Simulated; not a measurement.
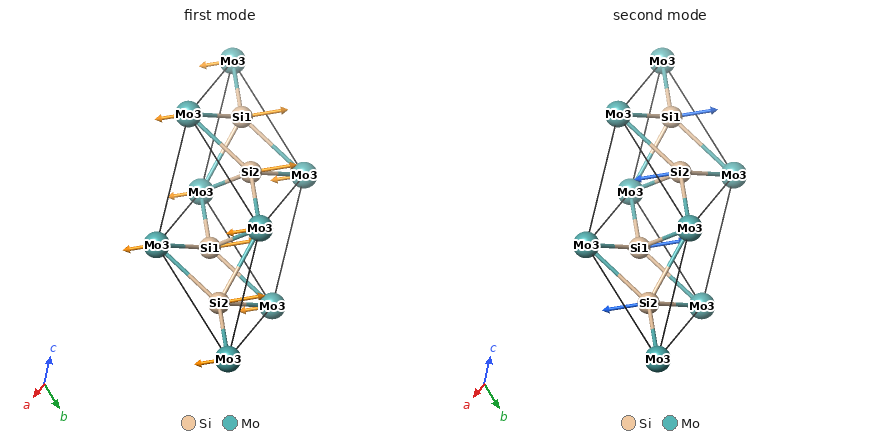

The system is Si2Mo (I4/mmm, No. 139; 3 atoms in the cell); the picture shows the reference structure; its two panels give the patterns of the first and the second mode as arrows. 
- The energy is mapped over two normal modes frozen in (zone-centre modes of the 3-atom cell of this scan).
- The first coordinate is: amplitude of mode 4 (278 cm⁻¹), largest displacement; the second: amplitude of mode 7 (333 cm⁻¹), largest displacement.
- Nothing is relaxed (the cell and all other modes fixed).
- The scan uses a 9 × 9 grid; 25 points were computed and 56 follow by symmetry.
- Points are written as (first, second).
- Energies: meV per cell, counted from the lowest grid point.
- Computed with an electronic-structure code, DFT PBEsol, scalar-relativistic, plane waves, PAW. Settings: cutoff 420 eV, k-mesh 18×18×18, gaussian smearing 0.15 eV, no spin polarisation.

Its coordinates:

```xyz
3
Lattice="-1.5951 1.5951 3.9109 1.5951 -1.5951 3.9109 1.5951 1.5951 -3.9109" Properties=species:S:1:pos:R:3 pbc="T T T"
Si    0.0000    0.0000    2.6208
Si    0.0000    0.0000    5.2011
Mo    0.0000    0.0000    0.0000
```

Range: amplitude of mode 4 (278 cm⁻¹), largest displacement from −0.154 to 0.154 Å; amplitude of mode 7 (333 cm⁻¹), largest displacement from −0.114 to 0.114 Å.

Q: What landscape does the calculation give?

A: The lowest grid point is at (0.000 Å, 0.000 Å). No other kind of well shows on this grid. The highest grid point, (−0.154 Å, −0.114 Å), lies 448 meV above the lowest.

```tsv
second ↓, first →	−0.154	−0.116	−0.077	−0.038	0.000	0.038	0.077	0.116	0.154
0.114	448	317	224	168	149	168	224	317	448
0.086	384	252	159	103	84	103	159	252	384
0.057	338	206	112	56	37	56	112	206	338
0.029	310	178	84	28	9	28	84	178	310
0.000	301	169	75	19	0	19	75	169	301
−0.029	310	178	84	28	9	28	84	178	310
−0.057	338	206	112	56	37	56	112	206	338
−0.086	384	252	159	103	84	103	159	252	384
−0.114	448	317	224	168	149	168	224	317	448
```

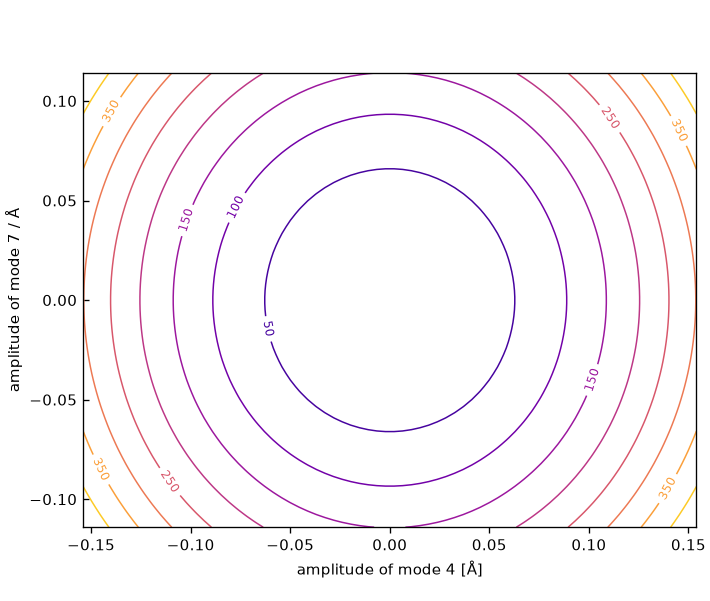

Drawn: contour lines labelled in meV. Between grid points the surface is interpolated.

Each point was launched as `dft run input.yaml --threads 2 --pin off --max-ram 4096MiB --backend cpu --events-out ev --progress --plain --runs-dir out`. The whole map (25 points run) took 17 min on 2 threads of Arm Neoverse V1 (shared host).

PAW datasets: the set soft_1.
